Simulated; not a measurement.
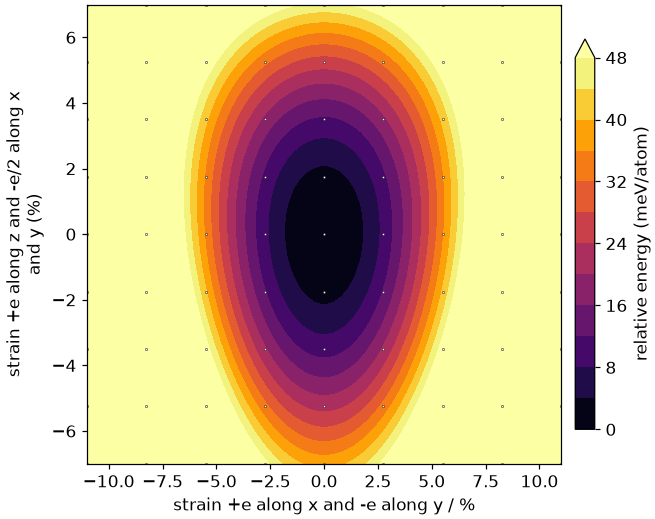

Si (Fd-3m, No. 227; 2 atoms in the cell). The energy is mapped over two homogeneous strains (x, y and z along the cube axes). The first coordinate is: strain +e along x and -e along y; the second: strain +e along z and -e/2 along x and y. Nothing is relaxed (symmetry fixes all fractional coordinates). The grid has 9 × 9 points; 45 points were computed and 36 follow by symmetry. Points are written as (first, second). All energies are given in meV/atom relative to the lowest grid point. The band gap closes in part of the range. Theory: DFT LDA, scalar-relativistic, plane waves, PAW. Settings: cutoff 420 eV, k-mesh 12×12×12, gaussian smearing 0.05 eV, no spin polarisation.

The picture shows filled contours, dots at the grid points, one colour for all values above the top of the scale. Between grid points the surface is interpolated.

Where is the minimum, and how stiff is the crystal against these two strains (in GPa)?

The interpolated minimum is at 0.0 % and 0.0 %. Divided by the cell volume of 39.4 Å³, the second derivatives of the energy there are about 192 GPa along the first strain and 146 GPa along the second, with a cross term of about 0 GPa (clamped ions). Round the minimum the two coordinates are nearly uncoupled.

PAW datasets: the set soft_1.

Timing: the run behind this (2 atoms in its input) needed 82 s of wall time on one thread of AMD EPYC 9R45 (Zen 5). Command: `dft run input.yaml --threads 1 --pin off --max-ram 2048MiB --backend cpu --events-out ev --progress --plain --runs-dir out`. The host was shared, and the program was a development build.
